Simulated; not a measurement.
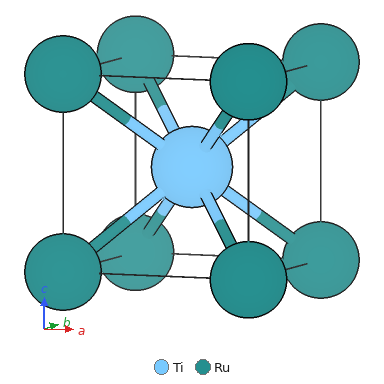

System: TiRu, space group Pm-3m (No. 221). The picture shows the conventional cell.

Structure:
```yaml
crystal:
  lattice:
    - [3.06700, 0.00000, 0.00000]
    - [0.00000, 3.06700, 0.00000]
    - [0.00000, 0.00000, 3.06700]
  atoms:
    - { symbol: Ti, position: [0.50000, 0.50000, 0.50000] }
    - { symbol: Ru, position: [0.00000, 0.00000, 0.00000] }
```

Input of one of the runs behind the figure:
```
crystal:
  lattice:
    - [3.067, 0.0, 0.0]
    - [0.0, 3.067, 0.0]
    - [0.0, 0.0, 3.067]
  atoms:
    - { symbol: Ti, position: [0.5, 0.5, 0.5] }
    - { symbol: Ru, position: [0.0, 0.0, 0.0] }
kpoints:
  mp_grid: { grid: [13, 13, 13] }
  band_path:
    path:
      - [0.0, 0.0, 0.0]
      - [0.0, 0.5, 0.0]
      - [0.5, 0.5, 0.0]
      - [0.0, 0.0, 0.0]
      - [0.5, 0.5, 0.5]
      - [0.0, 0.5, 0.0]
      - [0.5, 0.5, 0.5]
      - [0.5, 0.5, 0.0]
    npoints: 8
scf:
  occupations: { method: fermi_dirac, width: 0.08 }
hamiltonian:
  xc: pbe
  pseudopotentials: { kind: paw }
output:
  forces: true
  stress: true
  eigenvalues: true
  efg: { contact_densities: true }
  populations: true
  bader: true
  dos: { projected: true, de: 0.2, e_range: [-14, 8] }
```

Calculation: periodic Kohn-Sham DFT of a crystal at fixed atoms, scaled to the stated factor times the given cell; pressure positive in compression. Level: PBE.

- method: frozen-core PAW
- relativity: scalar
- k mesh: 13×13×13
- occupations: Fermi–Dirac
- smearing width: 0.08 eV
- wave cutoff: 420 eV
- PAW set: soft_2

V(given) is 14.42 Å³/atom.

Predict the pressure against V/V(given). The V/V(given) takes the values 0.96, 0.98, 1.00, 1.02, 1.04.

The pressure falls from 13.2 GPa at V/V(given) 0.96 to −5.1 GPa at 1.04, and changes sign near 1.01. The volume at zero pressure from a fit of the pressures is 14.6 Å³/atom. The bulk modulus from that fit is 214 GPa.

```tsv
V/V(given)	pressure (GPa)
0.96	13.2
0.98	7.9
1.00	3.1
1.02	-1.2
1.04	-5.1
```

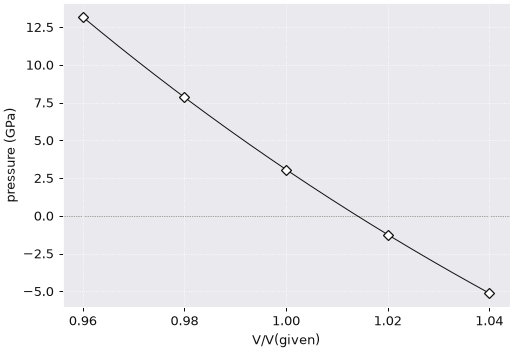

Timing: 5 timed runs behind this (inputs of 2 atoms) took 1.8 to 9.5 s of wall time each (median 1.8 s), on one thread (processor not recorded). The program was a development build.
